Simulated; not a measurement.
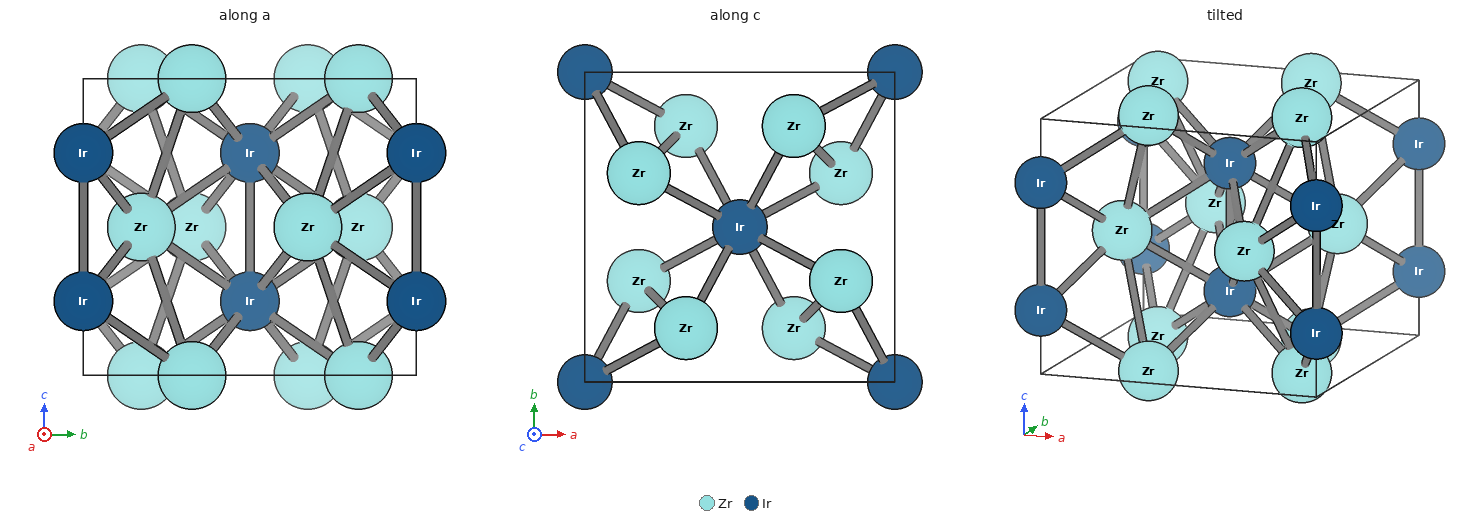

Ball-and-stick drawing of the structure, looking along the a axis, along the c axis and slightly off an axis. Atoms at the boundary of the conventional unit cell (the box) are drawn once for each face, edge or corner they touch.

Question: Count the atoms and give the formula.

Answer: Zr2Ir. The cell holds 8 Zr, 4 Ir, counting shared atoms by their share.

Question: State the lattice type.

Answer: Body-centred tetragonal.

Question: Determine the space group.

Answer: I4/mcm (No. 140), with Zr on 8h and Ir on 4a.

The structure comes from a structure listed in the Materials Project. Earlier steps of the study may have refined or changed the cell and positions. The program was used for an electronic-structure calculation on it.

Run time: the PBE single point behind this (6 atoms in its input) took 2.2 s on one thread of Intel Xeon 6975P-C (Granite Rapids), with a peak memory of 0.46 GiB. The host was shared, and the program was a development build.
